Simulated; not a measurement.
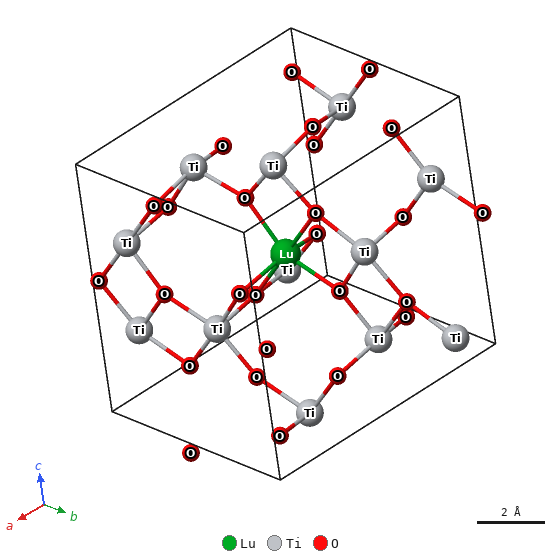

Shown here is a ball-and-stick view of the crystal, taken from a general direction. The lines enclose the supercell; boundary atoms appear with their images. The host is TiO2, in a cell of 30 sites, and the cell carries a charge of -1.

Question: Name the defect and give its surroundings.

Answer: Lutetium on a titanium site (a substitutional impurity). It is bonded to six O at about 2.1 to 2.2 Å. Some metal-metal contacts may not be counted.

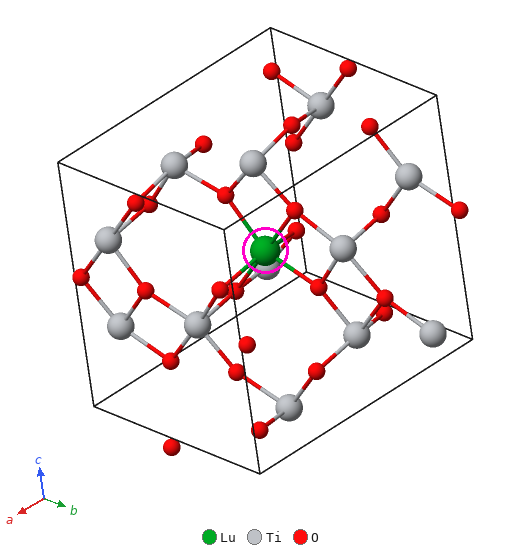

The same cell with a ring at the defect's site.

The atoms were relaxed in the host's cell with the program, DFT PBEsol, scalar-relativistic, plane waves, PAW.

Run time: the PBEsol relaxation behind this (30 atoms in its input) took 30 s of wall time on 8 threads of Arm Neoverse V1, with a peak memory of 1.1 GiB. The machine was shared with other jobs. The program was a development build.
